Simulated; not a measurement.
## Energy of SnTe along an even scaling of the cell

System: SnTe (Fm-3m, 2 atoms in the cell).
Method: Kohn-Sham DFT of a periodic cell, HISS, built-in PAW, no spin polarisation.

The 5 runs differ only in the geometry, by an even scaling of the cell at fixed fractional positions. The structure derives from an entry of the Crystallography Open Database.

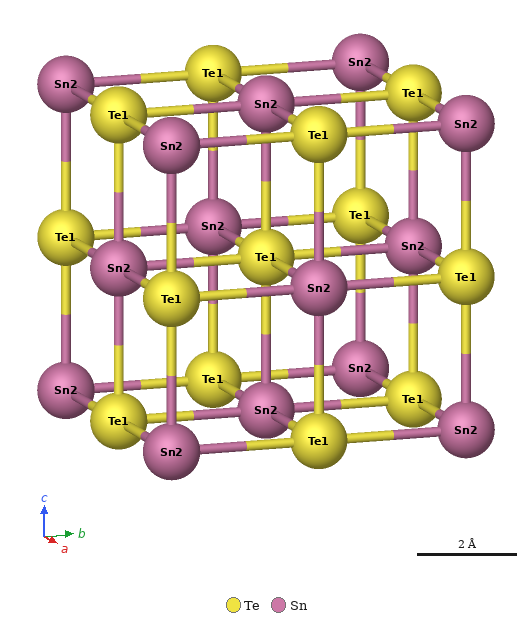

Figure 1. The structure of run 3 (ball-and-stick view of the cell 4 times as large as that of the calculation, set on its symmetry axes, seen slightly off an axis; atoms are numbered from 1 in the order of the input).

## Input of run 3
```yaml
crystal:
  lattice:
    - [0.0, 3.1717171644, 3.1717171644]
    - [3.1717171644, 0.0, 3.1717171644]
    - [3.1717171644, 3.1717171644, 0.0]
  atoms:
    - { symbol: Te, position: [0.5, 0.5, 0.5] }
    - { symbol: Sn, position: [0.0, 0.0, 0.0] }
hamiltonian:
  xc: hiss
  pseudopotentials: { kind: paw }
kpoints:
  mp_grid: { grid: [4, 4, 4] }
scf:
  occupations: { method: fermi_dirac, width: 0.05 }
  exx: { singularity: none }
output:
  forces: true
  stress: true
  eigenvalues: true
```

Command:
```bash
dft run input.yaml --threads 2 --pin off --max-ram 5632MiB --backend cpu --events-out ev --progress --plain --runs-dir out
```

Lattice vectors (Å) and fractional positions of run 3:
```
   0.000000    3.171717    3.171717
   3.171717    0.000000    3.171717
   3.171717    3.171717    0.000000
Te  0.500000  0.500000  0.500000
Sn  0.000000  0.000000  0.000000
```

Run 2 differs from it as follows:
```diff
-    - [0.0, 3.1717171644, 3.1717171644]
-    - [3.1717171644, 0.0, 3.1717171644]
-    - [3.1717171644, 3.1717171644, 0.0]
+    - [0.0, 3.15085, 3.15085]
+    - [3.15085, 0.0, 3.15085]
+    - [3.15085, 3.15085, 0.0]
```

## Results, with one run withheld

| run | volume per atom (Å³) | free energy per atom, from the lowest run given (meV) | pressure (GPa) | gap on the mesh (eV) |
| --- | --- | --- | --- | --- |
| 1 | 29.404 | 32.47 | 3.87 | 0.12 |
| 2 | 31.281 | ? | ? | ? |
| 3 | 31.907 | 0.00 | 0.25 | 0.28 |
| 4 | 32.532 | 0.69 | −0.61 | 0.35 |
| 5 | 33.158 | 4.62 | −1.40 | 0.42 |

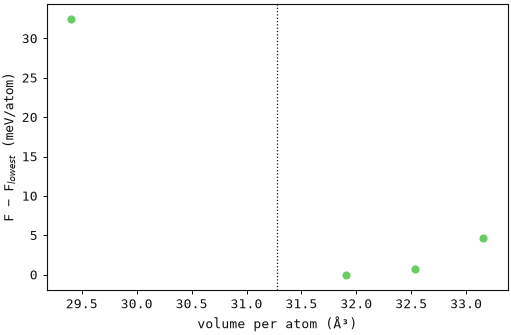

Figure 2. Free energy per atom of the runs given; the dotted line marks run 2.

Estimate the energy of run 2 from the others.

A quadratic polynomial in V^(−2/3) (the Birch–Murnaghan form), fitted to the 4 runs given, misses them by at most 0.10 meV per atom. With x = V^(−2/3) − 0.09985 Å⁻², it reads F = 0.3741 + 1398.3 x + 9.5168e+05 x² (meV per atom). At run 2 it gives 2.33 meV per atom, and the run itself gives 2.76. The slope of the fit gives a pressure −dF/dV of 1.06 GPa there, and the run prints 1.18 GPa. The two needn't agree exactly: the fit is approximate, and the printed stress carries an error of its own. The fit has its minimum at 32.047 Å³ per atom, where V d²F/dV² gives 41.5 GPa: the bulk modulus at this level, since symmetry fixes the shape and the positions. The gap on the mesh goes, without turning, from 0.12 eV in run 1 to 0.42 eV in run 5; run 2 has 0.20 eV. These are gaps of this functional on this mesh, which can miss the band edges; they aren't the measured gap.

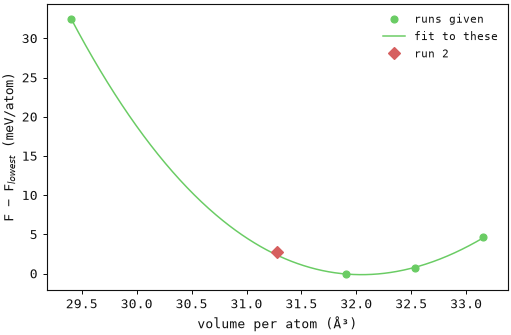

Figure 3. The fit and the withheld run.

## Output, shortened to warnings, some set-up lines, iterations and results (run 2)
```
Warning: output.stress: scf.convergence.dr2_threshold = 1e-7 eV (the SCF's general default) is looser than the 2e-10 eV advised for a printed stress (1e-10 eV for each atom of the cell: 2). What an SCF threshold leaves in a stress goes as its square root, and in the free energy as the threshold itself, and one threshold admits the most on a small cell: of the crystals measured, under no hybrid …
Warning: output.stress: scf.exx.energy_threshold = 1e-6 eV is looser than the 2e-8 eV advised for a stress under a hybrid functional (1e-8 eV for each atom of the cell: 2). Every SCF of the exchange loop can meet its threshold on dr2 while the loop round them stops early: no threshold on dr2 bounds what that leaves in the stress. Set scf.exx.energy_threshold to 2e-8 eV or tighter. The threshold …
Basis set: ecut = 420 eV, 1243 PW (Γ), exchange–correlation on 60×60×60 points (8 copies of the dense FFT grid, shifted against one another)
Symmetry: 48 space group operations
k-points: 8 of 64
Initial density: superposition of atomic densities (neutral atoms: chi_scale 0, normalization atom), corrected by the library's trained network
[...]
SCF iter   1: F=—  HF=-12998.169329 eV  |F-HF|=—  |Δ(HF+E_count)|=         —  Δρ=1.57e-3  dr2=1.73e-3  ethr=1.77e-3  ⟨swp⟩=8.5  Hψ=614  notcnv=0
SCF iter   2: F=—  HF=-12998.169978 eV  |F-HF|=—  |Δ(HF+E_count)|=   6.49e-4  Δρ=9.68e-4  dr2=7.70e-4  ethr=5.76e-6  ⟨swp⟩=4.0  Hψ=426  notcnv=0
SCF iter   3: F=—  HF=-12998.170086 eV  |F-HF|=—  |Δ(HF+E_count)|=   1.08e-4  Δρ=2.09e-4  dr2=4.05e-5  ethr=1.42e-7  ⟨swp⟩=3.8  Hψ=636  notcnv=0
SCF iter   4: F=—  HF=-12998.170109 eV  |F-HF|=—  |Δ(HF+E_count)|=   2.37e-5  Δρ=7.45e-5  dr2=5.57e-6  ethr=1.35e-7  ⟨swp⟩=3.0  Hψ=305  notcnv=0
SCF iter   5: F=—  HF=-12998.170113 eV  |F-HF|=—  |Δ(HF+E_count)|=   3.94e-6  Δρ=2.50e-5  dr2=7.56e-7  ethr=1.86e-8  ⟨swp⟩=3.5  Hψ=323  notcnv=0
[... 15 lines ...]
SCF iter   4: F=-13003.292541 eV  HF=-13003.292541 eV  |F-HF|=3.62e-9  |Δ(HF+E_count)|=   6.13e-9  Δρ=5.61e-6  dr2=1.02e-8  ethr=2.64e-10  ⟨swp⟩=4.1  Hψ=443  notcnv=0
SCF 3 converged in 4 iterations: F = -13003.292541 eV  dr2 = 1.02e-8
SCF iter   1: F=—  HF=-13003.292540 eV  |F-HF|=—  |Δ(HF+E_count)|=         —  Δρ=7.13e-6  dr2=3.42e-8  ethr=1.99e-9  ⟨swp⟩=4.9  Hψ=370  notcnv=0
SCF iter   2: F=-13003.292540 eV  HF=-13003.292540 eV  |F-HF|=1.33e-9  |Δ(HF+E_count)|=   6.86e-9  Δρ=2.52e-6  dr2=2.42e-9  ethr=1.06e-10  ⟨swp⟩=3.1  Hψ=317  notcnv=0
SCF 4 converged in 2 iterations: F = -13003.292540 eV  dr2 = 2.42e-9
  Residual-converged pass: ⟨swp⟩=3.4  Hψ=391  notcnv=0  max |occ|·‖R‖ = 2.4e-6 eV (tolerance 2.4e-6 eV)  dr2=2.48e-9  dr2_onsite=1.29e-9  max |Δocc| = 1.1e-11
hybrid outer 3: dexx = +4.299e-9 eV, tail = 7.55e-9 eV, Δε = 2.51e-4 eV (about 1.05e-4 eV left of the loop's levels), ΔF = 2.37e-30 eV/Å (tail inf)
hybrid SCF converged: 3 outer / 13 inner (+8 warm-up), last move |dexx| = 4.30e-9 eV, tail = 7.55e-9 eV
Stability not checked: this state was not tested for a lower state beside it, because the functional holds exact exchange (a hybrid, or Hartree-Fock), whose exchange loop this test does not read (fock_operator; see scf.lower_state_search)
Free energy (F): -13003.292540 eV
Frozen-core exchange: fock
Harris-Foulkes:  -13003.292540 eV  (|F-HF|=1.33e-9)
Internal energy: -13003.287946 eV  (E = F + TS)
E sigma→0 (E₀):  -13003.290243 eV
Entropy (-TS):   -0.004594 eV (-2.297 meV/atom)
Fermi energy:    9.780538 eV
--- Per-component energies (eV) ---
  E_band       = -435.247730
  E_kinetic    = 364.904782
  E_local      = -2150.869743  (includes V_loc(G=0)·N_el)
  E_nonlocal   = -347.110677
  E_hartree    = 1355.108688
  E_xc         = -402.328173
  E_vxc        = -153.535711  (∫ρ·V_xc dr)
  E_exx        = -92.024099  (= α·E_x^exact, valence–valence)
  E_paw        = -8808.387959  (= ΣΔE_a)
  E_vpaw       = -674.804511  (= ΣTr[D̂ρ^β])
  E_aug_tail   = -0.000161  (compensation charges beyond the density's cutoff)
  E_ewald      = -2925.490525
  E_core_change = 2.909917  (= ΣΔE_core)
  E_smearing   = -0.004594  (= −TS)
  E_closure    = 0.000004  (closes the sum)
  Σ components = -13003.292540   (vs F -13003.292540, Δ=0.00e0)
--- Forces (eV/Å), atoms counted from 1 ---
  atom   1  Te     0.00000000    -0.00000000    -0.00000000
  atom   2  Sn    -0.00000000     0.00000000     0.00000000
  max |Σ_I F_I| component: 3.48e-30 eV/Å
--- Stress (GPa, compression-positive) ---
        1.179125      -0.000000       0.000000
       -0.000000       1.179125      -0.000000
       -0.000000      -0.000000       1.179125
  P = ⅓ Tr σ = 1.1791 GPa (11.791 kbar)
```

The program warns: the exchange loop's threshold is looser than advised for the stress; the SCF threshold is looser than advised for the printed stress.

Run times: 5 timed runs behind this (HISS single point; inputs of 2 atoms) needed 18 to 19 s of wall time each (median 18 s), on 2 threads of Arm Neoverse V1. The hosts were shared, so the times are rough. The program was a development build.
